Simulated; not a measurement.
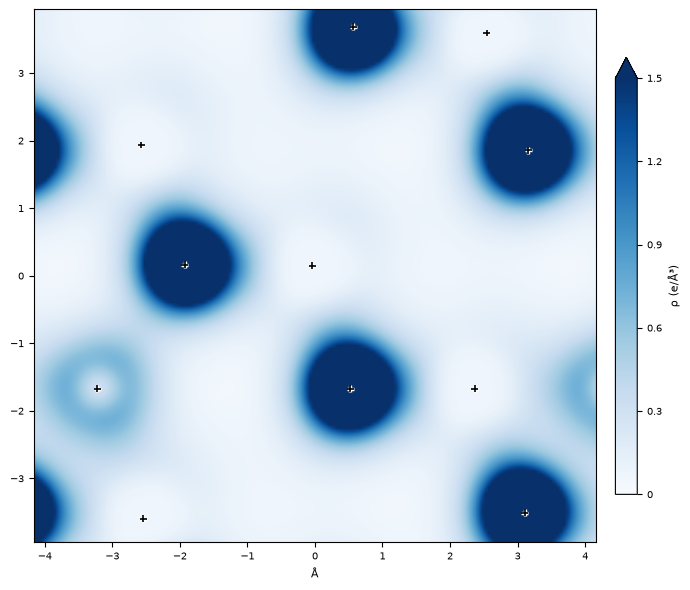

The valence electron density on a plane through atoms (crosses mark nuclei in the plane).

These are results of DFT PBE, scalar-relativistic, plane waves, PAW, not measurements.

Candidates:
A. HfSi31 (cell with a defect), a = 9.47 Å, b = 9.47 Å, c = 9.47 Å, α = 109.47°, β = 109.47°, γ = 109.47°. 
B. Al16BN16 (cell with a defect), a = 7.63 Å, b = 7.63 Å, c = 7.63 Å, α = 109.47°, β = 109.47°, γ = 109.47°. Spin-polarised.
C. Si, a = 9.47 Å, b = 9.47 Å, c = 9.47 Å, α = 109.47°, β = 109.47°, γ = 109.47°. Space group Fd-3m; a cell that goes back to a database of computed crystals (as listed there, or changed since), not necessarily the ambient phase.

Which system is this?

Candidate B: Al16BN16 on the (001) plane of the calculation cell, which holds Al, N and B. Al–N (1.84 Å): ρ at the midpoint is about 0.75 e/Å³. Al–B (2.04 Å): the density is about 0.42 e/Å³ at the midpoint.

Wall time of the runs: PBE single point (32 atoms), 5.6 s; PBE relaxation (2 runs, 32 to 33 atoms), 24 to 34 s each. They ran on 4 threads of AMD EPYC 7B13 (Zen 3). Each time covers all that its run computed. The hosts were shared, so the times are rough. The program was a development build.
